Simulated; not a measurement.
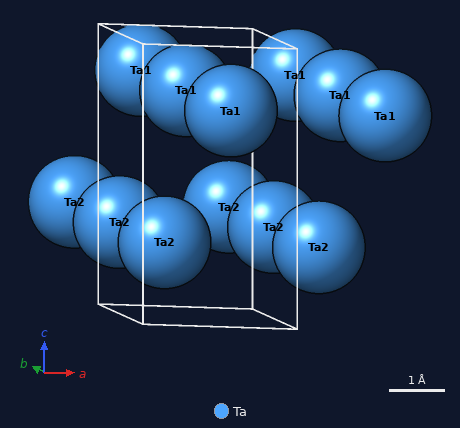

Crystalline Ta (set up in P6_3/mmc), before the relaxation. A spheres-only model of the cell of the calculation, repeated 2 × 3 × 1 with one cell outlined, seen slightly off an axis.

Theory: DFT PBEsol, scalar-relativistic, plane waves, PAW.

Input file:
```yaml
crystal:
  lattice:
    - [2.9003720726, 0.0, 0.0]
    - [-1.4501860363, 2.5117958953, 0.0]
    - [0.0, 0.0, 5.166274]
  atoms:
    - { symbol: Ta, position: [0.66666667, 0.33333333, 0.75] }
    - { symbol: Ta, position: [0.33333333, 0.66666667, 0.25] }
basis:
  ecutwfc: 420
kpoints:
  mp_grid: { grid: [18, 18, 8] }
hamiltonian:
  xc: pbesol
scf:
  occupations: { method: gaussian, width: 0.1 }
output:
  forces: true
  stress: true
  eigenvalues: true
relax:
  adjacent_minimum: "off"
  f_tol: 0.005
  max_steps: 80
  cell: { stress_tol: 0.05 }
```

Run as
```bash
dft run input.yaml --threads 2 --pin off --max-ram 5120MiB --backend cpu --events-out ev --progress --plain --runs-dir out
```

> Where does the relaxation end?

Over 2 accepted moves (4 points after the start) the energy falls by 32.1 meV per cell of the calculation. All forces vanish by symmetry, so only the cell relaxes. The pressure goes from −7.12 to −0.03 GPa. The line search rejected the trial step at point 1 of the run, counted from 0. The SCF was repeated once at an unchanged geometry on a basis and grid sized afresh for the cell, which shifted the energy by 0.4 meV per cell of the calculation at most. No atom moves by more than 0.005 Å relative to the cell. The volume changes by −3.7 %, with a = b 2.900 → 2.867 Å (−1.2 %), c 5.166 → 5.091 Å (−1.4 %). Near-neighbour distances that change, for instance: Ta1–Ta2 3.078 → 3.037 Å, Ta1–Ta1 2.900 → 2.867 Å. The space group stays P6_3/mmc (No. 194).

The end point in the same view:

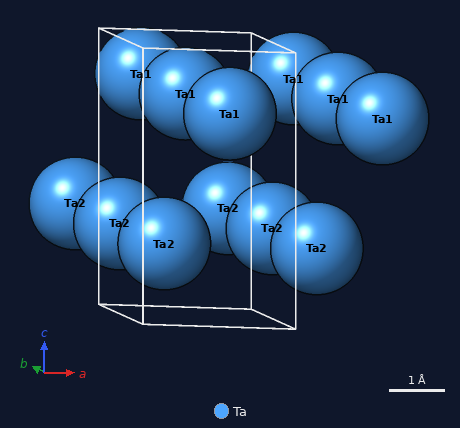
